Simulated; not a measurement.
**A series of single points on MgAu**

System: MgAu (R3m, 2 atoms in the cell).
Method: DFT PBEsol, scalar-relativistic, plane waves, PAW, no spin polarisation.

The 6 runs differ only in the geometry, by a shift of atoms along one path in a fixed cell. The shift s is measured from run 4: Au2 moves along the Cartesian direction (−0.58, −0.58, −0.58). The structure derives from an entry of the Crystallography Open Database.

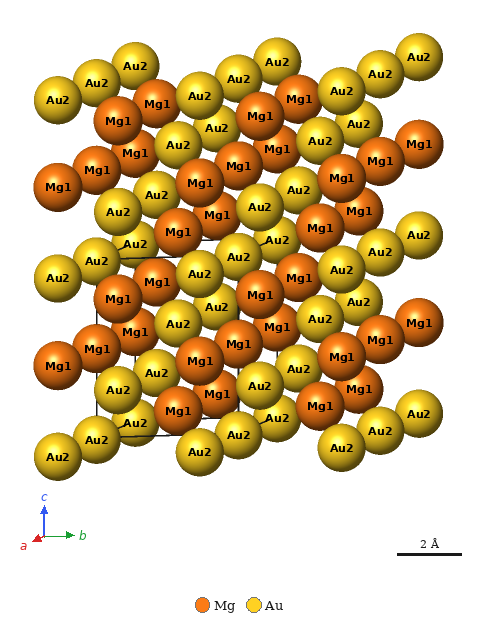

Figure 1. The structure of run 4 (spheres-only view of the cell 3 times as large as that of the calculation, set on its symmetry axes, repeated 2 × 2 × 2, seen slightly off an axis; atoms are numbered from 1 in the order of the input). An atom can appear more than once, as a periodic image.

## Input of run 4
```yaml
crystal:
  lattice:
    - [3.259, 0.0, 0.0]
    - [0.0, 3.259, 0.0]
    - [0.0, 0.0, 3.259]
  atoms:
    - { symbol: Mg, position: [0.5, 0.5, 0.5] }
    - { symbol: Au, position: [-0.0110722282, -0.0110722282, -0.0110722282] }
basis:
  ecutwfc: 420
kpoints:
  mp_grid: { grid: [14, 14, 14] }
hamiltonian:
  xc: pbesol
scf:
  occupations: { method: gaussian, width: 0.15 }
output:
  forces: true
  stress: true
  eigenvalues: true
```

Command:
```bash
dft run input.yaml --threads 1 --pin off --max-ram 2560MiB --backend cpu --events-out ev --progress --plain --runs-dir out
```

Run 3 differs from it as follows:
```diff
-    - { symbol: Au, position: [-0.0110722282, -0.0110722282, -0.0110722282] }
+    - { symbol: Au, position: [-0.0066433369, -0.0066433369, -0.0066433369] }
```

## Results, with one run withheld

| run | shift s of Au2 (Å) | free energy per atom, from the lowest run given (meV) | pressure (GPa) | force along the path (eV/Å) |
| --- | --- | --- | --- | --- |
| 1 | −0.1625 | 6.33 | 0.26 | 0.341 |
| 2 | −0.1125 | 0.00 | 0.03 | 0.167 |
| 3 | −0.0250 | ? | ? | ? |
| 4 | 0.0000 | 1.18 | 0.07 | −0.210 |
| 5 | 0.0125 | 2.63 | 0.13 | −0.253 |
| 6 | 0.0250 | 4.34 | 0.19 | −0.297 |

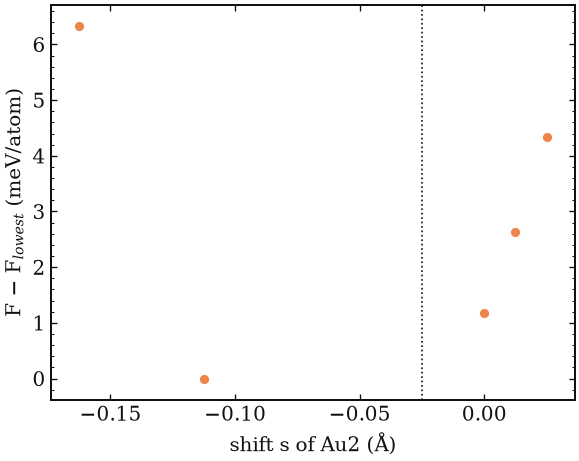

Figure 2. Free energy per atom of the runs given; the dotted line marks run 3.

What should run 3 give?

A cubic polynomial in the coordinate, fitted to the 5 runs given, misses them by under 0.01 meV per atom. With x = s + 0.0475, it reads F = −1.9212 + 25.264 x + 843.12 x² − 4.1377 x³ (meV per atom). At run 3 it gives −0.93 meV per atom, and the run itself gives −0.91. The slope of the fit gives a force −dF/ds of −0.126 eV/Å along the path (summed over the atoms that move), and the printed forces give −0.125 eV/Å. The fit has its minimum at s = −0.0625 Å.

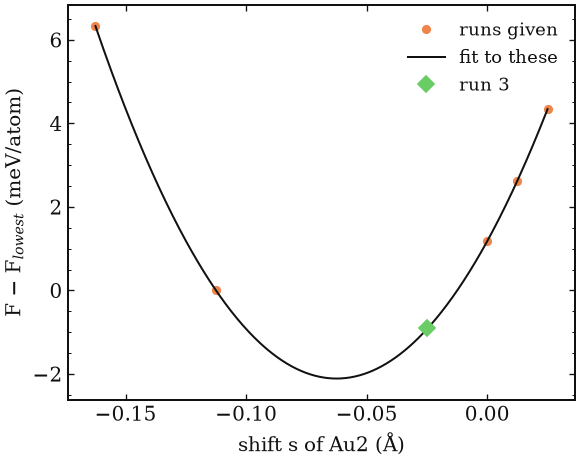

Figure 3. The fit and the withheld run.

## Output, shortened to warnings, some set-up lines, iterations and results (run 3)
```
Basis set: ecut = 420 eV, 691 PW (Γ), exchange–correlation on 48×48×48 points (8 copies of the dense FFT grid, shifted against one another)
Symmetry: 6 space group operations
k-points: 288 of 2744 (time reversal used)
Initial density: superposition of atomic densities (neutral atoms: chi_scale 0, normalization atom), corrected by the library's trained network
[...]
SCF iter   1: F=—  HF=-14920.348183 eV  |F-HF|=—  |Δ(HF+E_count)|=         —  Δρ=3.66e-3  dr2=3.26e-3  ethr=1.77e-3  ⟨swp⟩=4.9  Hψ=22399  notcnv=0
SCF iter   2: F=—  HF=-14920.347853 eV  |F-HF|=—  |Δ(HF+E_count)|=   3.31e-4  Δρ=1.57e-3  dr2=6.16e-4  ethr=1.12e-5  ⟨swp⟩=2.8  Hψ=11332  notcnv=0
SCF iter   3: F=—  HF=-14920.347598 eV  |F-HF|=—  |Δ(HF+E_count)|=   2.54e-4  Δρ=4.78e-4  dr2=7.61e-5  ethr=2.12e-6  ⟨swp⟩=2.0  Hψ=8157  notcnv=0
SCF iter   4: F=—  HF=-14920.347553 eV  |F-HF|=—  |Δ(HF+E_count)|=   4.50e-5  Δρ=2.53e-4  dr2=2.76e-5  ethr=2.62e-7  ⟨swp⟩=2.0  Hψ=7213  notcnv=0
SCF iter   5: F=—  HF=-14920.347547 eV  |F-HF|=—  |Δ(HF+E_count)|=   6.23e-6  Δρ=9.28e-5  dr2=3.59e-6  ethr=9.52e-8  ⟨swp⟩=2.1  Hψ=6988  notcnv=0
SCF iter   6: F=-14920.347546 eV  HF=-14920.347546 eV  |F-HF|=6.34e-8  |Δ(HF+E_count)|=   8.24e-7  Δρ=1.34e-5  dr2=7.67e-8  ethr=3.45e-10  ⟨swp⟩=4.8  Hψ=23794  notcnv=0
SCF 1 converged in 6 iterations: F = -14920.347546 eV  dr2 = 7.67e-8
SCF converged after 6 iterations
Free energy (F): -14920.347546 eV
Harris-Foulkes:  -14920.347546 eV  (|F-HF|=6.34e-8)
Internal energy: -14920.341351 eV  (E = F + TS)
E sigma→0 (E₀):  -14920.344449 eV
Entropy (-TS):   -0.006195 eV (-3.098 meV/atom)
Fermi energy:    14.222397 eV
--- Per-component energies (eV) ---
  E_band       = -609.111008
  E_kinetic    = 681.928589
  E_local      = -3457.841888  (includes V_loc(G=0)·N_el)
  E_nonlocal   = 171.117352
  E_hartree    = 1349.322494
  E_xc         = -256.747282
  E_vxc        = -313.761106  (∫ρ·V_xc dr)
  E_paw        = -9845.860730  (= ΣΔE_a)
  E_vpaw       = -389.186311  (= ΣTr[D̂ρ^β])
  E_aug_tail   = 0.001369  (compensation charges beyond the density's cutoff)
  E_ewald      = -3562.629597
  E_core_change = 0.368341  (= ΣΔE_core)
  E_smearing   = -0.006195  (= −TS)
  E_closure    = 0.000000  (closes the sum)
  Σ components = -14920.347546   (vs F -14920.347546, Δ=0.00e0)
--- Forces (eV/Å), atoms counted from 1 ---
  atom   1  Mg    -0.07231613    -0.07231613    -0.07231613
  atom   2  Au     0.07233677     0.07233677     0.07233677
  max |Σ_I F_I| component: 2.06e-5 eV/Å
--- Stress (GPa, compression-positive) ---
       -0.006176       0.029002       0.029002
        0.029002      -0.006176       0.029002
        0.029002       0.029002      -0.006176
  P = ⅓ Tr σ = -0.0062 GPa (-0.062 kbar)
```

Notes: Spin–orbit coupling is left out, which matters for Au.

Timing: 6 timed runs behind this (PBEsol single point; inputs of 2 atoms) took 11 to 15 s of wall time each (median 11 s), on one thread of Arm Neoverse V2. The hosts were shared with other jobs. The program was a development build.
